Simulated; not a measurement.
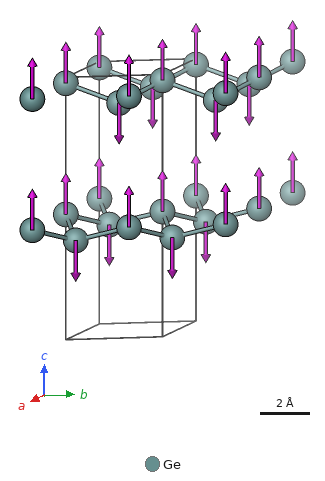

A relaxation of crystalline Ge (set up in P6_3mc). The starting structure is drawn; purple arrows show the displacements (the part carried along by the change of the cell is left out), 3 times their true length.

The picture is a ball-and-stick view of the cell of the calculation, repeated 2 × 2 × 1 with one cell outlined, seen slightly off an axis.

The run lets cell and atoms move.

These are results of an electronic-structure code, Kohn-Sham DFT of a periodic cell, HSE06, built-in PAW, not measurements.

Input
```yaml
crystal:
  lattice:
    - [4.0504045371, 0.0, 0.0]
    - [-2.0252022685, 3.5077532247, 0.0]
    - [0.0, 0.0, 10.993359]
  atoms:
    - { symbol: Ge, position: [0.6666666667, 0.3333333333, 0.414848] }
    - { symbol: Ge, position: [0.3333333333, 0.6666666667, 0.914848] }
    - { symbol: Ge, position: [0.0, 0.0, 0.477452] }
    - { symbol: Ge, position: [0.0, 0.0, 0.977452] }
hamiltonian:
  xc: hse06
  pseudopotentials: { kind: paw }
kpoints:
  mp_grid: { grid: [4, 4, 2] }
scf:
  occupations: { method: fermi_dirac, width: 0.05 }
output:
  forces: true
  stress: true
  eigenvalues: true
  write_density: true
  write_potential: true
  elf: true
  volumetric_format: npy
relax:
  f_tol: 0.01
  max_steps: 40
  cell: { stress_tol: 0.05 }
```

Describe the change and its energy.

Over 20 accepted moves (22 points after the start) the energy falls by 1.426 eV per cell of the calculation. The largest force component goes from 0.2 to 0.0007 eV/Å. Pressure: −1.38 GPa at the start and −0.01 GPa at the end. The line search rejected the trial step at point 2 of the run, counted from 0. The SCF was repeated once at an unchanged geometry on a basis and grid sized afresh for the cell, which shifted the energy by 7.9 meV per cell of the calculation at most. The largest moves relative to the cell, 0.58 Å, are those of Ge atoms. Cell: a = b 4.050 → 3.820 Å (−5.7 %), c 10.993 → 6.232 Å (−43.3 %). Volume −49.6 %. Among the contacts that change: Ge–Ge 5.347 → 2.700 Å, Ge–Ge 2.438 → 2.700 Å. New near contacts form, among them: Ge–Ge (5.35 → 2.70 Å). Among the angles between lasting bonds that change: Ge–Ge–Ge 112.4° → 90.0°. The space group (tolerance 0.01 Å) goes from P6_3mc (No. 186) to P6_3/mmc (No. 194). At step 2 the optimiser overshot: the energy rose above the start, and later steps came back. The run took 3.3 min on 1 × NVIDIA H100 80GB HBM3 with 2 threads of AMD EPYC 7R13 Processor (Zen 3) (shared host), peak memory 2 GiB.

Limits of the set-up: the k-point mesh may be coarse for a cell with partly filled bands.
